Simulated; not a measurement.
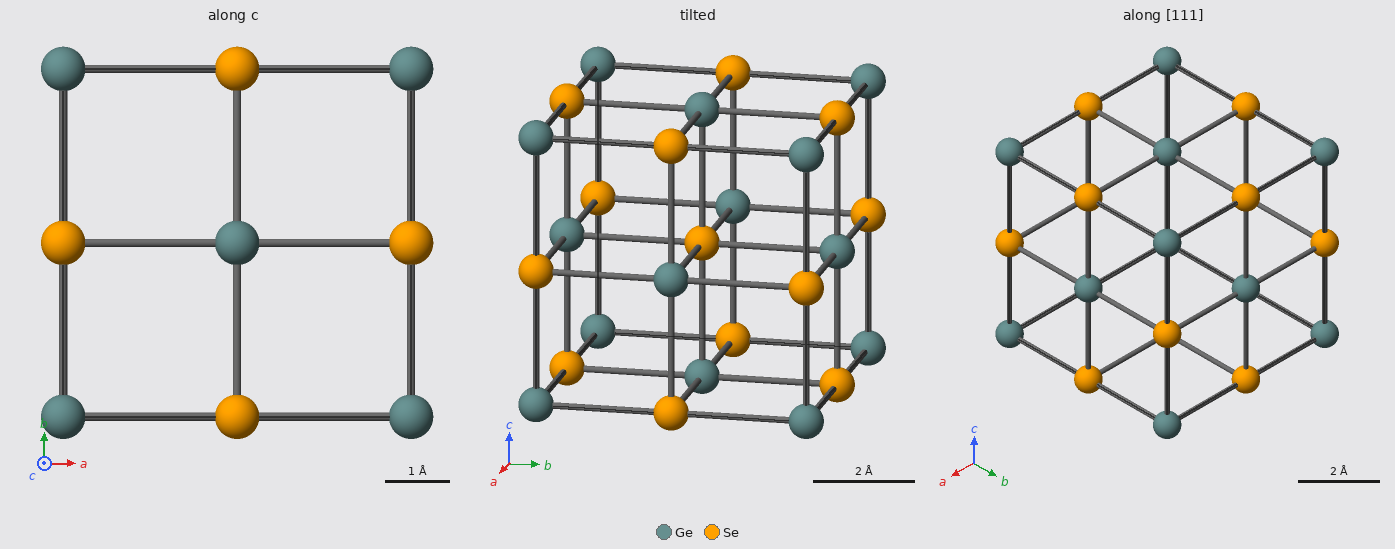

This ball-and-stick model is shown along the c axis, slightly off an axis and along [111]. Lines trace the edges of the conventional unit cell.

The bonds drawn are Ge–Se up to 3.12 Å (cut-off distances).

**What is the chemical formula?**

GeSe. The cell holds 4 Ge, 4 Se, counting shared atoms by their share.

**What are the crystal system and the lattice centring?**

Face-centred cubic.

**What is the coordination of Se?**

Each Se has six Ge in an octahedral arrangement at about 2.8 Å.

The structure was taken from a structure listed in the Materials Project. Relaxation method: DFT LDA, scalar-relativistic, plane waves, PAW.

Timing: a run of the LDA cell relaxation behind this (2 atoms in its input) took 17 s on one thread of Arm Neoverse V1, with a peak memory of 0.36 GiB. The host was shared with other jobs. The program was a development build.
